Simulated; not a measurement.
Single-point calculation, with input and output: Ti₁₂H₂O (part 1 of 2)

- system: Ti₁₂H₂O (slab, 15 atoms in the cell)
- method: DFT PBE+D3(BJ), scalar-relativistic, plane waves, PAW, no spin polarisation

The structure derives from an entry of the Crystallography Open Database. It belongs to a series of runs on one base structure; here: the whole at its places in the relaxed adsorbed structure. Figures and captions count atoms from 1; the log counts them from 0 in places.

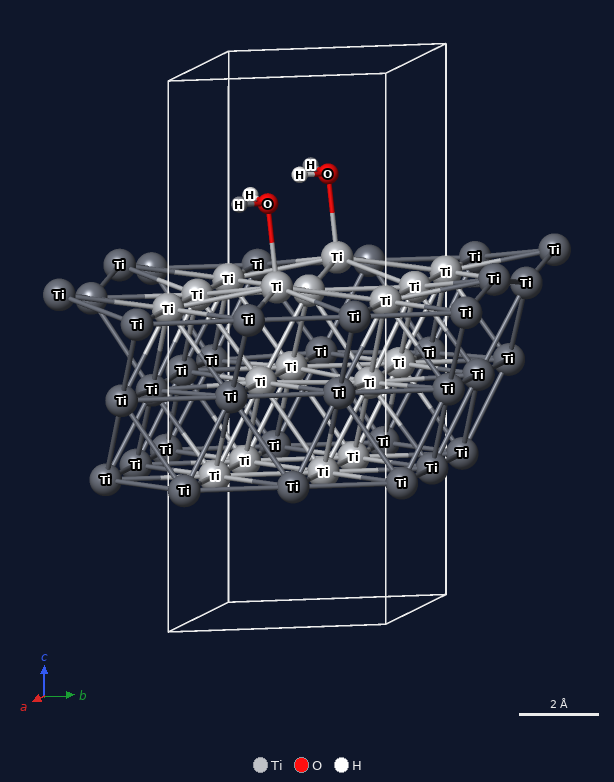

**Figure 1.** The input geometry (ball-and-stick view of the cell of the calculation, with the vacuum cut short, seen slightly off an axis; neighbours outside the cell are drawn fainter).

Results in brief

| quantity | value |
| --- | --- |
| outcome | converged |
| electrons treated | 152 |
| free energy | −30593.9007 eV |
| work function, top face | 3.42 eV |
| work function, bottom face | 4.60 eV |
| Fermi energy | 2.003 eV |
| gap on the k-point mesh | none (metallic) |
| work function (upper face) | 3.42 eV |
| largest force (length of the vector) | 0.405 eV/Å |
| hardware | 4 threads of Arm Neoverse V1, 24 GiB of memory available, shared host |
| wall time | 19 s (CPU time 74 s) |
| peak memory | 1.5 GiB |

Input file
```yaml
crystal:
  lattice:
    - [5.7102790045, 0.0, 0.0]
    - [-2.8551395022, 4.9452466806, 0.0]
    - [0.0, 0.0, 22.6624232833]
  atoms:
    - { symbol: Ti, position: [0.3333333333, 0.1666666667, 0.3530072623] }
    - { symbol: Ti, position: [0.3333333333, 0.6666666667, 0.3530072623] }
    - { symbol: Ti, position: [0.8333333333, 0.1666666667, 0.3530072623] }
    - { symbol: Ti, position: [0.8333333333, 0.6666666667, 0.3530072623] }
    - { symbol: Ti, position: [0.6692270538, 0.3346403933, 0.4522052099] }
    - { symbol: Ti, position: [0.6663417359, 0.8330332414, 0.4473262419] }
    - { symbol: Ti, position: [0.1652466597, 0.334534687, 0.4523035846] }
    - { symbol: Ti, position: [0.1656365289, 0.8317005153, 0.4523974771] }
    - { symbol: Ti, position: [-0.0005349469, 0.499304309, 0.569660627] }
    - { symbol: Ti, position: [-0.0106364676, -0.0035320262, 0.5489514165] }
    - { symbol: Ti, position: [0.5049375925, 0.5093108187, 0.5489642472] }
    - { symbol: Ti, position: [0.5066640111, -0.0029024388, 0.5487295089] }
    - { symbol: O, position: [-0.0155940626, 0.454044005, 0.6641507365] }
    - { symbol: H, position: [0.0789135579, 0.3490901573, 0.6671974792] }
    - { symbol: H, position: [-0.2099015355, 0.3200032961, 0.6682731277] }
basis:
  ecutwfc: 420
kpoints:
  mp_grid: { grid: [4, 4, 1] }
hamiltonian:
  xc: pbe
  dispersion: d3bj
scf:
  occupations: { method: gaussian, width: 0.1 }
output:
  forces: true
  eigenvalues: true
  write_density: true
  volumetric_format: npy
efield:
  axis: 3
  dipole_correction: true
  ramp_width: 0.04
```

Run as:
```bash
dft run input.yaml --threads 4 --pin off --max-ram 10240MiB --backend cpu --events-out ev --progress --plain --runs-dir out
```

Log
```
Engine: dft, aarch64-unknown-linux-gnu
Pseudopotentials: kind: paw
Pseudopotential: Ti, paw, valence charge 12, recommended cutoff 420 eV (normal), Ti.paw
Pseudopotential: O, paw, valence charge 6, recommended cutoff 420 eV (normal), O.paw
Pseudopotential: H, paw, valence charge 1, recommended cutoff 420 eV (normal), H.paw
Functional definition: PBE
  parameter kappa = 0.804
  parameter beta = 0.06672455060314922
  exchange = pbe_x(kappa = kappa, mu = beta*pi^2/3)
  correlation = pbe_c(beta = beta)
Crystal: 15 atoms, lattice volume = 639.958 Å³
Basis set: ecut = 420 eV, 12639 PW (Γ), exchange–correlation on 80×80×320 points (8 copies of the dense FFT grid, shifted against one another)
Bands: 92, of which v1, the nominal top of the filled ones, is band 76 counted from 1 (75 counted from 0)
Symmetry: 1 space group operations
Space group: P1 (ITA 1), of the structure as read, at distance tolerance 8.6e-5 Å
k-points: 10 of 16 (time reversal used)
Non-local potential: Ti, projectors of the file, l = 0: 3, l = 1: 2, l = 2: 3, l = 3: 1
Non-local potential: O, projectors of the file, l = 0: 2, l = 1: 2, l = 2: 1
Non-local potential: H, projectors of the file, l = 0: 2, l = 1: 1
PAW form: soft (Blöchl's): semilocal exchange-correlation on the pseudo side does not see the compensation charge
PAW one-centre angular grid: Ti, 590 points (default); XC on 64 Gauss nodes
PAW one-centre angular grid: O, 110 points (default); XC on 64 Gauss nodes
PAW one-centre angular grid: H, 110 points (default); XC on 64 Gauss nodes
Initial density: superposition of atomic densities (neutral atoms: chi_scale 0, normalization atom), corrected by the library's trained network
Initial wavefunctions: pseudopotential atomic-orbital guess
Functional: x = pbe(κ = 0.804, μ = 0.2195149727645171), c = pbe(β = 0.06672455060314922)
SCF iter   1: F=—  HF=-30594.058515 eV  |F-HF|=—  |Δ(HF+E_count)|=         —  Δρ=1.13e-2  dr2=8.36e0  ethr=1.77e-3  p=0.221 e·Å  D=6.25e-2 V/Å  ΔV_dip=-1.42 eV  dr2_dipole=2.68e0  V_vac-E_F(+/−)=2.89/4.31 eV  ⟨swp⟩=8.9  Hψ=4474  notcnv=0
efield: sawtooth ramp at fractional position 0.9906 (placed from the atoms, in the widest stretch of the axis that holds none; the zero of the levels goes with the place), width 0.0400; the density the first Hamiltonian is built on has a dipole p = 0.221 e·Å; the dipole correction subtracts the counter field D = 6.25e-2 V/Å, which shifts the + side's vacuum level by -1.42 eV against the − side's; the planar-averaged density in the ramp window peaks in size at 9.2e-5 e/Å³
preconditioner: auto → LDOS  [metal: Δε(μ)=0.035 eV  Ē_g=2.952 eV  σ=0.100 eV  W_gap=0.19  n_scr=92 (ndim 8)  ℏωp=10.8 eV  f_vac=0.576  D(μ)=22.63/eV (n_scr^D=162)  β→1.0]
SCF iter   2: F=—  HF=-30593.916878 eV  |F-HF|=—  |Δ(HF+E_count)|=   1.42e-1  Δρ=5.19e-3  dr2=4.15e-1  ethr=1.77e-3  p=0.141 e·Å  D=3.98e-2 V/Å  ΔV_dip=-0.90 eV  dr2_dipole=2.66e-2  V_vac-E_F(+/−)=3.62/4.52 eV  ⟨swp⟩=2.4  Hψ=1152  notcnv=0  defer=44
SCF iter   3: F=—  HF=-30593.904153 eV  |F-HF|=—  |Δ(HF+E_count)|=   1.27e-2  Δρ=2.16e-3  dr2=9.34e-2  ethr=2.73e-4  p=0.175 e·Å  D=4.95e-2 V/Å  ΔV_dip=-1.12 eV  dr2_dipole=6.81e-3  V_vac-E_F(+/−)=3.40/4.53 eV  ⟨swp⟩=2.0  Hψ=1262  notcnv=0  defer=44
SCF iter   4: F=—  HF=-30593.900443 eV  |F-HF|=—  |Δ(HF+E_count)|=   3.71e-3  Δρ=4.44e-4  dr2=4.56e-3  ethr=6.14e-5  p=0.177 e·Å  D=5.00e-2 V/Å  ΔV_dip=-1.13 eV  dr2_dipole=4.57e-4  V_vac-E_F(+/−)=3.43/4.56 eV  ⟨swp⟩=2.0  Hψ=1150  notcnv=0  defer=44
SCF iter   5: F=—  HF=-30593.900622 eV  |F-HF|=—  |Δ(HF+E_count)|=   1.79e-4  Δρ=2.06e-4  dr2=4.35e-4  ethr=3.00e-6  p=0.181 e·Å  D=5.13e-2 V/Å  ΔV_dip=-1.16 eV  dr2_dipole=8.21e-6  V_vac-E_F(+/−)=3.42/4.58 eV  ⟨swp⟩=2.1  Hψ=1154  notcnv=0  defer=44
SCF iter   6: F=—  HF=-30593.900677 eV  |F-HF|=—  |Δ(HF+E_count)|=   5.52e-5  Δρ=6.10e-5  dr2=4.74e-5  ethr=2.86e-7  p=0.183 e·Å  D=5.18e-2 V/Å  ΔV_dip=-1.17 eV  dr2_dipole=7.64e-7  V_vac-E_F(+/−)=3.42/4.59 eV  ⟨swp⟩=2.1  Hψ=1170  notcnv=0  defer=44
SCF iter   7: F=—  HF=-30593.900661 eV  |F-HF|=—  |Δ(HF+E_count)|=   1.65e-5  Δρ=3.14e-5  dr2=1.25e-5  ethr=3.12e-8  p=0.184 e·Å  D=5.20e-2 V/Å  ΔV_dip=-1.18 eV  dr2_dipole=4.98e-7  V_vac-E_F(+/−)=3.42/4.60 eV  ⟨swp⟩=2.1  Hψ=1193  notcnv=0  defer=42
SCF iter   8: F=—  HF=-30593.900662 eV  |F-HF|=—  |Δ(HF+E_count)|=   1.28e-6  Δρ=8.55e-6  dr2=6.55e-7  ethr=8.24e-9  p=0.184 e·Å  D=5.21e-2 V/Å  ΔV_dip=-1.18 eV  dr2_dipole=2.44e-8  V_vac-E_F(+/−)=3.42/4.60 eV  ⟨swp⟩=2.0  Hψ=1151  notcnv=0  defer=42
SCF iter   9: F=—  HF=-30593.900663 eV  |F-HF|=—  |Δ(HF+E_count)|=   6.98e-7  Δρ=3.96e-6  dr2=2.03e-7  ethr=6.58e-11  p=0.184 e·Å  D=5.21e-2 V/Å  ΔV_dip=-1.18 eV  dr2_dipole=7.04e-10  V_vac-E_F(+/−)=3.42/4.60 eV  ⟨swp⟩=17.0  Hψ=4144  notcnv=0
SCF iter  10: F=-30593.900663 eV  HF=-30593.900663 eV  |F-HF|=6.76e-9  |Δ(HF+E_count)|=   1.44e-7  Δρ=1.47e-6  dr2=4.64e-8  ethr=6.58e-11  p=0.184 e·Å  D=5.22e-2 V/Å  ΔV_dip=-1.18 eV  dr2_dipole=4.75e-9  V_vac-E_F(+/−)=3.42/4.60 eV  ⟨swp⟩=5.1  Hψ=2740  notcnv=0
SCF 1 converged in 10 iterations: F = -30593.900663 eV  dr2 = 4.64e-8
  greatest PAW one-centre occupation: 0.999 electrons in one spin orbital (limit 2), on the Ti atom at site 5 (counted from 0), in its partial waves of l = 0
```

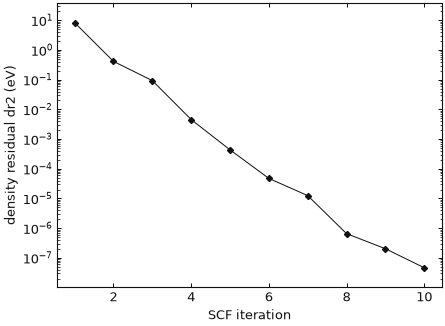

**Figure 2.** Convergence of the self-consistent field: density residual dr2 against the SCF iteration. The residual falls at every step.

```
SCF converged after 10 iterations
Free energy (F): -30593.900663 eV
Harris-Foulkes:  -30593.900663 eV  (|F-HF|=6.76e-9)
Internal energy: -30593.786639 eV  (E = F + TS)
E sigma→0 (E₀):  -30593.843651 eV
Entropy (-TS):   -0.114024 eV (-7.602 meV/atom)
Fermi energy:    2.003480 eV
Dipole field:    D = 0.052101 V/Å  (p = 0.184261 e·Å, saw-weighted, corrected)
Work function:   Φ+ = 3.4194 eV   Φ− = 4.6001 eV
Levels:          The Fermi level and band energies are counted from a zero that moves with the ramp; work functions are not
--- Per-component energies (eV) ---
  E_band       = -3587.509795
  E_kinetic    = 3479.310150
  E_local      = -138232.268187  (includes V_loc(G=0)·N_el)
  E_nonlocal   = 157.759387
  E_hartree    = 67335.484660
  E_xc         = -1256.722827
  E_vxc        = -1574.350148  (∫ρ·V_xc dr)
  E_paw        = -12736.121128  (= ΣΔE_a)
  E_vpaw       = -2097.352047  (= ΣTr[D̂ρ^β])
  E_aug_tail   = 0.001592  (compensation charges beyond the density's cutoff)
  E_efield     = 0.004800  (sawtooth field / dipole correction)
  E_vefield    = 8.399997  (∫n·V_field dr)
  E_ewald      = 50664.100536
  E_disp       = -5.335621  (pairwise vdW)
  E_smearing   = -0.114024  (= −TS)
  E_closure    = -0.000000  (closes the sum)
  Σ components = -30593.900663   (vs F -30593.900663, Δ=0.00e0)
--- Forces (eV/Å), atoms counted from 1 ---
  atom   1  Ti    -0.00077093     0.00779389     0.40538872
  atom   2  Ti    -0.14208453    -0.07662340    -0.13285723
  atom   3  Ti     0.00148368     0.15049407    -0.13578090
  atom   4  Ti     0.14016422    -0.07330449    -0.13474742
  atom   5  Ti     0.00027660     0.00827909    -0.00578522
  atom   6  Ti     0.00739533     0.00038896    -0.00569419
  atom   7  Ti    -0.00157579     0.00079115    -0.00298670
  atom   8  Ti    -0.00583041    -0.01397520     0.00021789
  atom   9  Ti     0.00262383    -0.00635110     0.00336354
  atom  10  Ti    -0.00180536    -0.00106697    -0.00496829
  atom  11  Ti     0.00246919     0.00035060     0.00140190
  atom  12  Ti    -0.00004601    -0.00872219     0.00164232
  atom  13  O      0.00165793     0.00239755     0.02011568
  atom  14  H     -0.02529435     0.00371720    -0.00566151
  atom  15  H      0.02133692     0.00583458    -0.00350071
  max |Σ_I F_I| component: 1.48e-4 eV/Å
--- Band table (eV; the first three rows and the last of 10) ---
```
